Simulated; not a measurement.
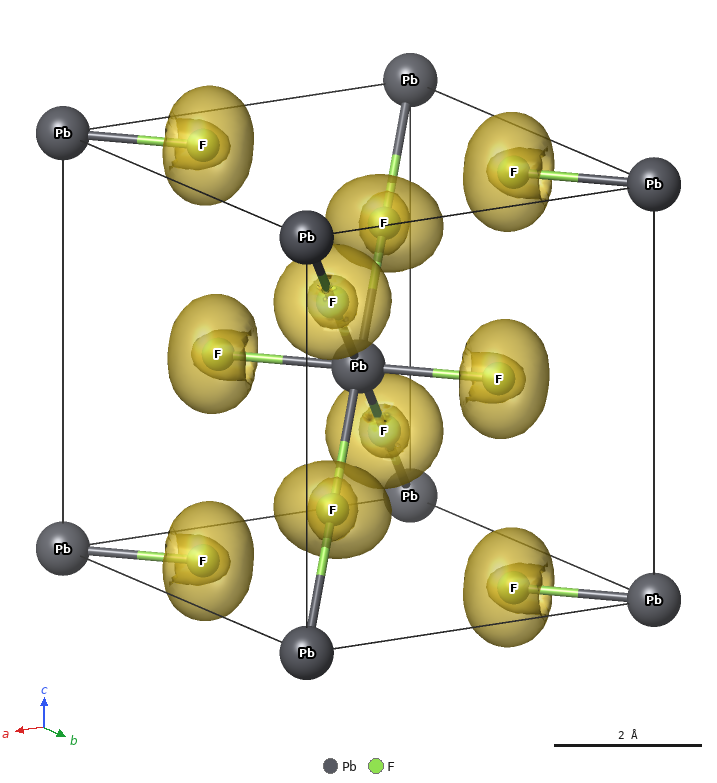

Figure. PbF$_{4}$. Isosurface of the electron localisation function at 0.75 (yellow), seen at an oblique angle. Core shells and regions of very low density are left out. Sticks mark near contacts.

Space group I4/mmm.

All numbers below come from an electronic-structure code, DFT PBEsol, scalar-relativistic, plane waves, PAW.

In a PAW calculation such maps are meaningful between the atoms, not at the nuclei.

### Describe the localisation domains.

The surface consists of eight regions wrapped around F (the valence shell of each), counted in one cell of 10 atoms. Any copies at cell faces, edges or corners count once. Along the contacts the grid gives the following. Pb–F (1.97 Å): the ELF peaks at about 0.70 in the valence shell of F, 0.5 Å from its nucleus, and drops to about 0.25 between the two atoms (no localised pair shows between them). Pb–F (2.16 Å): the ELF is about 0.20 at the midpoint (no localised pair shows between them).

### Does the calculation give a band gap?

It is gapped, with a Kohn–Sham gap of 2.1 eV on the k-point mesh, an upper bound to the gap of this method.

Time and hardware: the PBEsol single point behind this (10 atoms in its input) took 16 s of wall time on 2 threads of Arm Neoverse V2, with a peak memory of 0.59 GiB. The host was shared, so the time is rough. The program was a development build.
